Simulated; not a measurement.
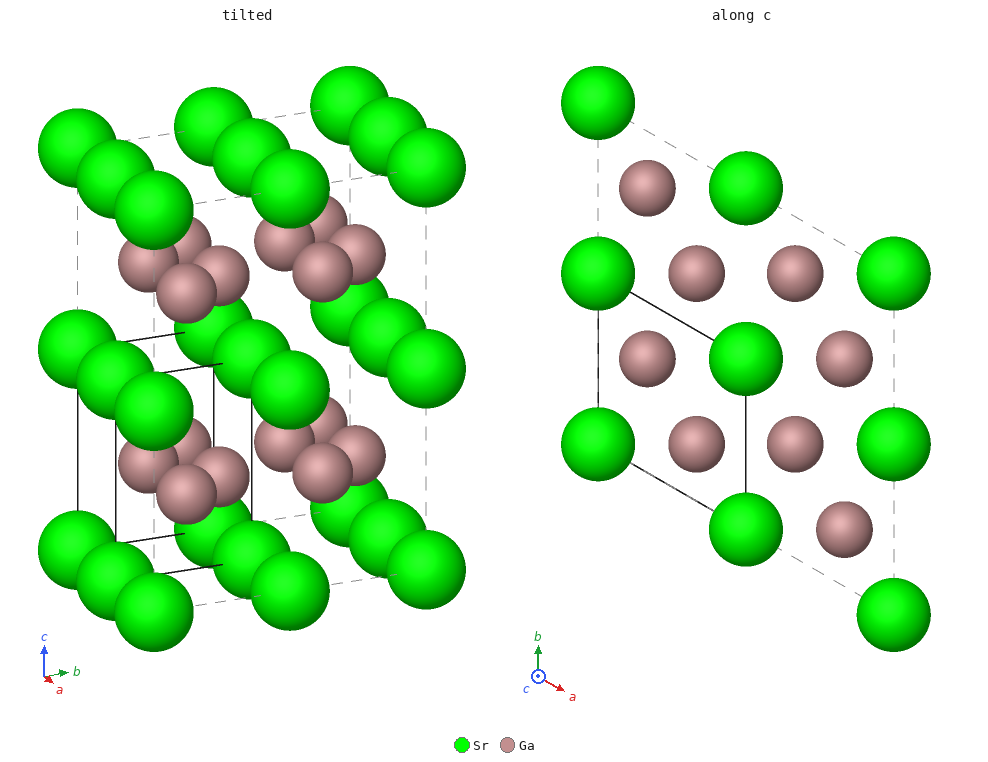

The crystal in a spheres-only representation, seen slightly off an axis and along the c axis. The conventional unit cell (solid box) is repeated to 2×2×2 cells. Cell: a = 4.308 Å, b = 4.308 Å, c = 4.801 Å, α = 90.00°, β = 90.00°, γ = 120.00°.

What can be read from this drawing?

The material is SrGa$_{2}$. It is primitive hexagonal, space group P6/mmm (No. 191). Structure type: AlB₂ type. The cell has 3 atoms, namely 1 Sr, 2 Ga. Sr is coordinated by twelve Ga at about 3.5 Å. Ga is surrounded by six Sr and three Ga (about 3.5 Å to Sr, 2.5 Å to Ga).

Starting structure: a structure listed in the Materials Project. Earlier steps of the study may have refined or changed the cell and positions. A calculation with the program used it as input.

Time and hardware: the LDA single point behind this (3 atoms in its input) took 4.9 s of wall time on one thread (processor not recorded). The program was a development build.
